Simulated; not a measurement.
Geometry relaxation, with input and output: TiO₂

System: TiO₂ (3 atoms in the cell).
Method: DFT PBE+D3(BJ), scalar-relativistic, plane waves, PAW, no spin polarisation.

The structure derives from a Materials Project entry. It belongs to a series of runs on one base structure; here: 2 of 2 Li taken out, relaxed.

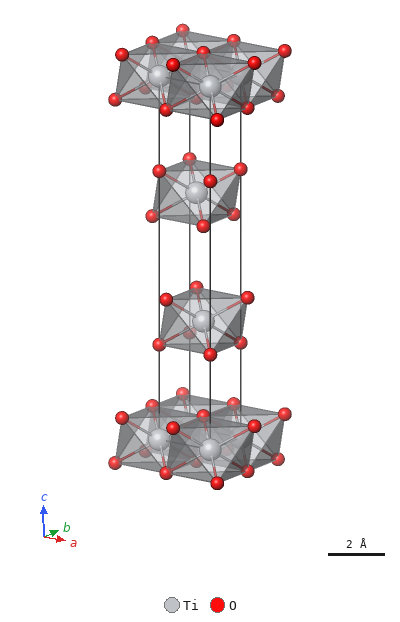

Fig. 1: The structure as given in the input (polyhedral view of the cell 3 times as large as that of the calculation, set on its symmetry axes, seen slightly off an axis; polyhedra are completed across the faces of the cell).

Input file
```yaml
crystal:
  lattice:
    - [1.4900411539, 0.8602756613, 4.444713598]
    - [-1.4900411539, 0.8602756613, 4.444713598]
    - [0.0, -1.7205513227, 4.444713598]
  atoms:
    - { symbol: Ti, position: [0.0, 0.0, 0.0] }
    - { symbol: O, position: [0.2612559682, 0.2612559682, 0.2612559682] }
    - { symbol: O, position: [0.7387440318, 0.7387440318, 0.7387440318] }
basis:
  ecutwfc: 420
kpoints:
  mp_grid: { grid: [12, 12, 12] }
hamiltonian:
  xc: pbe
  dispersion: d3bj
scf:
  occupations: { method: gaussian, width: 0.02 }
output:
  forces: true
  stress: true
  eigenvalues: true
relax:
  adjacent_minimum: "off"
  f_tol: 0.025
  max_steps: 70
  cell: { stress_tol: 0.12 }
```

Machine: 2 threads of Arm Neoverse V1, 24 GiB of memory available, shared host.

Command:
```bash
dft run input.yaml --threads 2 --pin off --max-ram 5120MiB --backend cpu --events-out ev --progress --plain --runs-dir out
```

Output
```
basis.fft_grid_basis auto: the FFT boxes are laid along the combinations [[1, 0, -1], [0, 1, -1], [0, 0, 1]] of the cell's own vectors, 2.980, 2.980 and 4.766 Å long. The dense box has 20×20×32 points. Along the cell's own vectors, as sized, it would have 32×32×32, 2.56 times as many. Of the 12 symmetry operations that the crystal satisfies within crystal.symmetry.tolerance (time reversal apart; of a slab, those that keep its plane) the dense box along the cell's own vectors carries 12, and the one as laid loses 8 of those. basis.fft_grid_basis: typed keeps the cell's own vectors: state it where this run's energies or levels are differenced outside the engine with another run's, or held beside a run that keeps those vectors.
Engine: dft, aarch64-unknown-linux-gnu
Pseudopotentials: kind: paw
Pseudopotential: Ti, paw, valence charge 12, recommended cutoff 420 eV (normal), Ti.paw
Pseudopotential: O, paw, valence charge 6, recommended cutoff 420 eV (normal), O.paw
Functional definition: PBE
  parameter kappa = 0.804
  parameter beta = 0.06672455060314922
  exchange = pbe_x(kappa = kappa, mu = beta*pi^2/3)
  correlation = pbe_c(beta = beta)
Crystal: 3 atoms, lattice volume = 34.185 Å³
Basis set: ecut = 420 eV, 651 PW (Γ), FFT grids on a1−a3, a2−a3, a3, exchange–correlation on 40×40×64 points (8 copies of the dense FFT grid, shifted against one another)
Bands: 16, of which v1, the nominal top of the filled ones, is band 12 counted from 1 (11 counted from 0)
Symmetry: 12 space group operations
Space group: R-3m (ITA 166), of the structure as read, at distance tolerance 3.2e-5 Å
k-points: 189 of 1728
Non-local potential: Ti, projectors of the file, l = 0: 3, l = 1: 2, l = 2: 3, l = 3: 1
Non-local potential: O, projectors of the file, l = 0: 2, l = 1: 2, l = 2: 1
PAW form: soft (Blöchl's): semilocal exchange-correlation on the pseudo side does not see the compensation charge
PAW one-centre angular grid: Ti, 590 points (default); XC on 64 Gauss nodes
PAW one-centre angular grid: O, 110 points (default); XC on 64 Gauss nodes
Initial density: superposition of atomic densities (neutral atoms: chi_scale 0, normalization atom), corrected by the library's trained network
Initial wavefunctions: pseudopotential atomic-orbital guess
Functional: x = pbe(κ = 0.804, μ = 0.2195149727645171), c = pbe(β = 0.06672455060314922)
SCF iter   1: F=—  HF=-3638.939175 eV  |F-HF|=—  |Δ(HF+E_count)|=         —  Δρ=5.62e-3  dr2=4.23e-3  ethr=1.77e-3  ⟨swp⟩=5.8  Hψ=15411  notcnv=0
preconditioner: auto → none  [insulator: Δε(μ)=2.509 eV  Ē_g=10.056 eV  σ=0.020 eV  W_gap=1.00  n_scr=8 (ndim 8)  ℏωp=25.4 eV  f_vac=0.095  D(μ)=0.00/eV (n_scr^D=0)  ε∞_Penn≈7.4]
SCF iter   2: F=—  HF=-3638.939686 eV  |F-HF|=—  |Δ(HF+E_count)|=   5.11e-4  Δρ=4.07e-3  dr2=4.57e-3  ethr=1.76e-5  ⟨swp⟩=2.9  Hψ=6967  notcnv=0
SCF iter   3: F=—  HF=-3638.939376 eV  |F-HF|=—  |Δ(HF+E_count)|=   3.10e-4  Δρ=2.72e-3  dr2=2.04e-3  ethr=1.76e-5  ⟨swp⟩=2.1  Hψ=4987  notcnv=0
SCF iter   4: F=—  HF=-3638.939220 eV  |F-HF|=—  |Δ(HF+E_count)|=   1.56e-4  Δρ=1.12e-3  dr2=3.33e-4  ethr=8.49e-6  ⟨swp⟩=2.0  Hψ=4156  notcnv=0
SCF iter   5: F=—  HF=-3638.939209 eV  |F-HF|=—  |Δ(HF+E_count)|=   1.08e-5  Δρ=2.36e-4  dr2=1.27e-5  ethr=1.39e-6  ⟨swp⟩=2.1  Hψ=3365  notcnv=0
SCF iter   6: F=—  HF=-3638.939200 eV  |F-HF|=—  |Δ(HF+E_count)|=   8.85e-6  Δρ=2.05e-5  dr2=5.69e-8  ethr=4.17e-10  ⟨swp⟩=4.1  Hψ=14374  notcnv=0
SCF iter   7: F=-3638.939201 eV  HF=-3638.939201 eV  |F-HF|=3.93e-10  |Δ(HF+E_count)|=   1.02e-7  Δρ=4.22e-6  dr2=4.68e-9  ethr=2.37e-10  ⟨swp⟩=2.4  Hψ=10566  notcnv=0
SCF 1 converged in 7 iterations: F = -3638.939201 eV  dr2 = 4.68e-9
  greatest PAW one-centre occupation: 0.999 electrons in one spin orbital (limit 2), on the Ti atom at site 0 (counted from 0), in its partial waves of l = 0
relax step   1: F+E_penalty+E_count = -3638.93920052 eV  Δ(F+E_penalty+E_count) = +0.000e0 eV  max|allowed force component| = 1.918e-3 eV/Å  Δτ_max = 0.0000 Å  P = +0.012 GPa  Ω = 34.185 Å³  (7 SCF iters, dr2 threshold 1.00e-7 eV, accepted)
Initial density: handed on by an earlier stage of this run
Initial wavefunctions: pseudopotential atomic-orbital guess (no wavefunctions were taken with the density)
iter 1 solved again at ethr=5.63e-8 eV; its pass at ethr=3.10e-3 eV (dr2=1.35e-5 eV) is discarded
SCF iter   1: F=—  HF=-3638.939213 eV  |F-HF|=—  |Δ(HF+E_count)|=         —  Δρ=3.86e-6  dr2=3.01e-9  ethr=5.63e-8  ⟨swp⟩=3.8  Hψ=23738  notcnv=0
preconditioner: auto → none  [insulator: Δε(μ)=2.460 eV  Ē_g=10.032 eV  σ=0.020 eV  W_gap=1.00  n_scr=8 (ndim 8)  ℏωp=25.4 eV  f_vac=0.089  D(μ)=0.00/eV (n_scr^D=0)  ε∞_Penn≈7.4]
SCF iter   2: F=—  HF=-3638.939201 eV  |F-HF|=—  |Δ(HF+E_count)|=   1.27e-5  Δρ=3.09e-6  dr2=3.00e-9  ethr=1.26e-11  ⟨swp⟩=3.0  Hψ=6280  notcnv=0
SCF iter   3: F=—  HF=-3638.939201 eV  |F-HF|=—  |Δ(HF+E_count)|=  9.50e-11  Δρ=1.85e-6  dr2=7.62e-10  ethr=1.25e-11  ⟨swp⟩=2.4  Hψ=4498  notcnv=0
SCF iter   4: F=-3638.939201 eV  HF=-3638.939201 eV  |F-HF|=1.23e-10  |Δ(HF+E_count)|=  5.49e-10  Δρ=6.18e-7  dr2=6.95e-11  ethr=1.00e-12  ⟨swp⟩=3.2  Hψ=11592  notcnv=0
SCF 2 converged in 4 iterations: F = -3638.939201 eV  dr2 = 6.95e-11
relax step   2: F+E_penalty+E_count = -3638.93920052 eV  Δ(F+E_penalty+E_count) = -3.058e-9 eV  max|allowed force component| = 1.941e-3 eV/Å  Δτ_max = 0.0000 Å  P = +0.012 GPa  Ω = 34.185 Å³  stress off target by 1.87e-2 GPa  SCF on the basis re-selected at this cell (its energy is not comparable with the rows above)  (4 SCF iters)
```

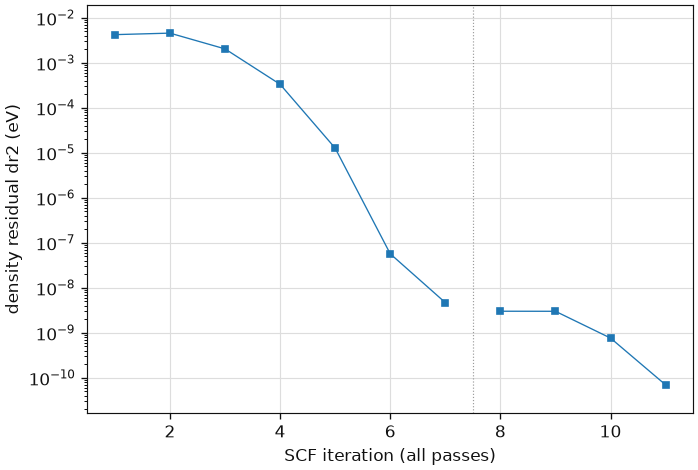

Fig. 2: Convergence of the self-consistent field: density residual dr2 against the SCF iteration. The dotted lines part the SCF passes of the relaxation: geometry steps, rejected trials and re-solves on a re-selected basis. The passes take 7 and 4 iterations.

```
basis re-selected at this cell: Δ(F+E_penalty+E_count) = -3.058e-9 eV, ΔP = +0.000 GPa vs the last step (what re-selecting the basis moved, of the pressure what is left beyond the Pulay correction that the steps carried, after the strain that the cell walked since its last selection, with what the two solves' SCF thresholds leave and, on support functions, any second-order correction that the steps lacked; it is no measure of the basis error at this ecutwfc). This SCF's stress stands 1.87e-2 GPa from its target on what of the cell is left free (relax.cell.stress_tol is 1.20e-1 GPa) and its largest allowed force component is 1.94e-3 eV/Å (relax.f_tol is 2.50e-2 eV/Å): within both
SCF converged after 4 iterations
Free energy (F): -3638.939201 eV
Harris-Foulkes:  -3638.939201 eV  (|F-HF|=1.23e-10)
Internal energy: -3638.939201 eV  (E = F + TS)
E sigma→0 (E₀):  -3638.939201 eV
Fermi energy:    8.499537 eV
--- Per-component energies (eV) ---
  E_band       = -231.390840
  E_kinetic    = 623.365722
  E_local      = -1896.466443  (includes V_loc(G=0)·N_el)
  E_nonlocal   = 98.421331
  E_hartree    = 746.613457
  E_xc         = -246.463561
  E_vxc        = -312.123379  (∫ρ·V_xc dr)
  E_paw        = -1360.867589  (= ΣΔE_a)
  E_vpaw       = -237.820278  (= ΣTr[D̂ρ^β])
  E_aug_tail   = 0.005119  (compensation charges beyond the density's cutoff)
  E_ewald      = -1602.883551
  E_disp       = -0.663686  (pairwise vdW)
  E_smearing   = -0.000000  (= −TS)
  E_closure    = 0.000000  (closes the sum)
  Σ components = -3638.939201   (vs F -3638.939201, Δ=0.00e0)
--- Forces (eV/Å), atoms counted from 1 ---
  atom   1  Ti    -0.00000000     0.00000000     0.00000000
  atom   2  O      0.00000000     0.00000000    -0.00194087
  atom   3  O      0.00000000    -0.00000000     0.00194087
  max |Σ_I F_I| component: 4.27e-31 eV/Å
--- Stress (GPa, compression-positive) ---
        0.008909       0.000000       0.000000
        0.000000       0.008909      -0.000000
        0.000000      -0.000000       0.018697
  P = ⅓ Tr σ = 0.0122 GPa (0.122 kbar)
--- Band table (eV; the first three rows and the last of 189) ---
  k-point 0: bands = ["-49.2707", "-25.5447", "-25.2610", "-25.2610", "-10.5697", "-8.5225", "2.7247", "3.3085", "3.3085", "6.8549", "6.8549", "7.1818", "9.7293", "9.7293", "11.5609", "13.9606"]
  k-point 1: bands = ["-49.2658", "-25.5359", "-25.3034", "-25.2689", "-10.4739", "-8.5796", "2.8385", "3.3200", "3.3805", "6.4902", "6.6950", "7.1963", "9.8561", "9.9034", "11.5280", "13.7782"]
  k-point 2: bands = ["-49.2522", "-25.5125", "-25.4170", "-25.2903", "-10.2143", "-8.7273", "3.0841", "3.4470", "3.5738", "5.6559", "6.3506", "7.1998", "10.0809", "10.2762", "11.4262", "13.3787"]
  k-point 188: bands = ["-49.2707", "-25.5489", "-25.2611", "-25.2611", "-10.3657", "-8.8079", "3.3550", "3.3550", "3.9165", "5.5767", "6.7596", "6.7596", "9.7448", "9.7448", "11.3662", "13.9833"]
--- Relaxed structure (1 steps of the walk, 1 accepted, 1 SCFs on fresh bases) ---
  F+E_penalty+E_count = -3638.93920052 eV   max|allowed force component| = 1.941e-3 eV/Å   (the final SCF, on the basis selected at the relaxed cell)
  cell:  # Å, volume = 34.1846 Å³
    - [1.490041153922125, 0.8602756613038929, 4.444713598003226]
    - [-1.490041153922125, 0.8602756613038929, 4.444713598003226]
    - [0.0, -1.7205513226577855, 4.444713597993548]
  atoms:
    - { symbol: Ti, position: [0.0, 0.0, 0.0] }
    - { symbol: O, position: [0.2612559682, 0.2612559682, 0.2612559682] }
    - { symbol: O, position: [0.7387440317999999, 0.7387440317999999, 0.7387440318000001] }
```

Trajectory as extended XYZ (Å, eV, eV/Å), 2 frames, from step=1 to step=2
```
3
Lattice="1.4900 0.8603 4.4447 -1.4900 0.8603 4.4447 0.0000 -1.7206 4.4447" Properties=species:S:1:pos:R:3:forces:R:3 step=1 energy=-3638.93920 pressure_GPa=0.01
Ti    0.0000    0.0000    0.0000    0.0000   0.0000   0.0000
O     0.0000    0.0000    3.4836    0.0000   0.0000  -0.0019
O     0.0000    0.0000    9.8505    0.0000   0.0000   0.0019
3
Lattice="1.4900 0.8603 4.4447 -1.4900 0.8603 4.4447 0.0000 -1.7206 4.4447" Properties=species:S:1:pos:R:3:forces:R:3 step=2 energy=-3638.93920 pressure_GPa=0.01
Ti    0.0000    0.0000    0.0000    0.0000   0.0000   0.0000
O     0.0000    0.0000    3.4836    0.0000   0.0000  -0.0019
O     0.0000    0.0000    9.8505    0.0000   0.0000   0.0019
```

Results in brief

- outcome: converged
- space group (tolerance 0.01 Å): R-3m (166)
- electrons treated: 24
- free energy: −3638.9392 eV
- Fermi energy: 8.500 eV
- gap on the k-point mesh: 2.46 eV
- pressure: 0.01 GPa
- final volume: 34.18 Å³
- largest force (length of the vector) at the end: 0.002 eV/Å
- final cell: a = 4.766 Å, b = 4.766 Å, c = 4.766 Å, α = 36.44°, β = 36.44°, γ = 36.44°
- wall time: 7.5 s (CPU time 15 s)
- peak memory: 0.42 GiB
